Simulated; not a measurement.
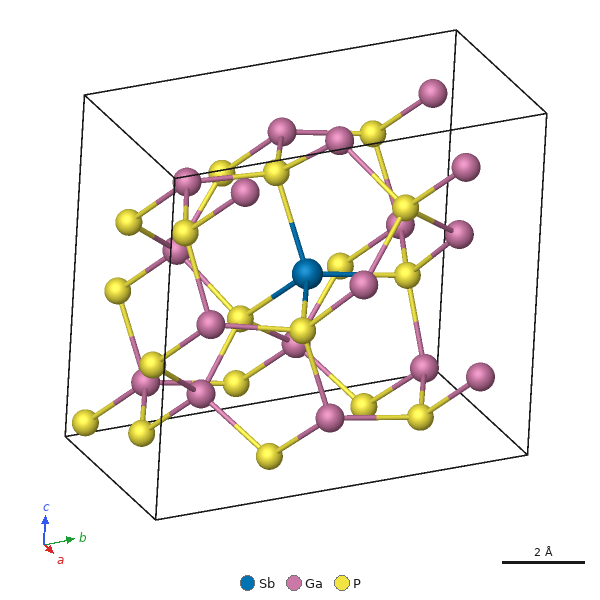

We look at a ball-and-stick model of the crystal slightly off an axis. The edges of the supercell are marked. The host is GaP, in a cell of 36 sites, and the cell is neutral.

> Where does the cell differ from the host, and how?

Antimony on a gallium site (a substitutional impurity). It is bonded to four P in a tetrahedral arrangement at about 2.6 Å.

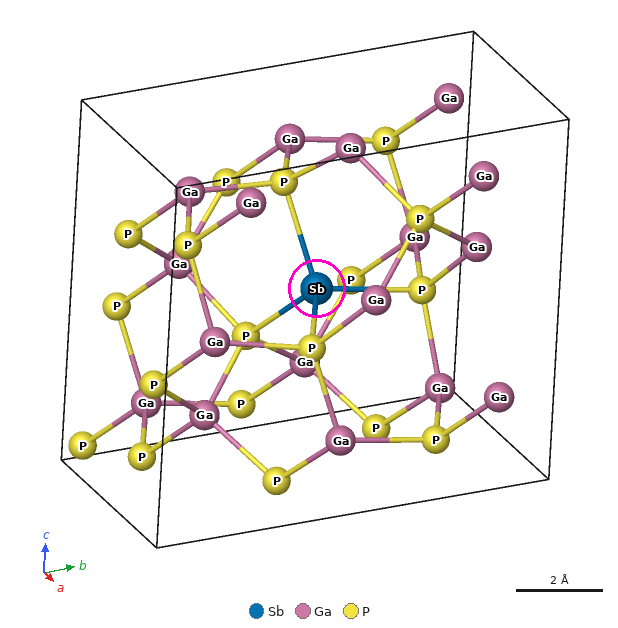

The same cell with a ring at the defect's site.

The atoms were relaxed in the host's cell with DFT PBE, scalar-relativistic, plane waves, PAW.

The PBE relaxation behind this (36 atoms in its input) took 2.5 min (wall time) on 4 threads of Arm Neoverse V2, with a peak memory of 2.8 GiB. The machine was shared with other jobs. The program was a development build.
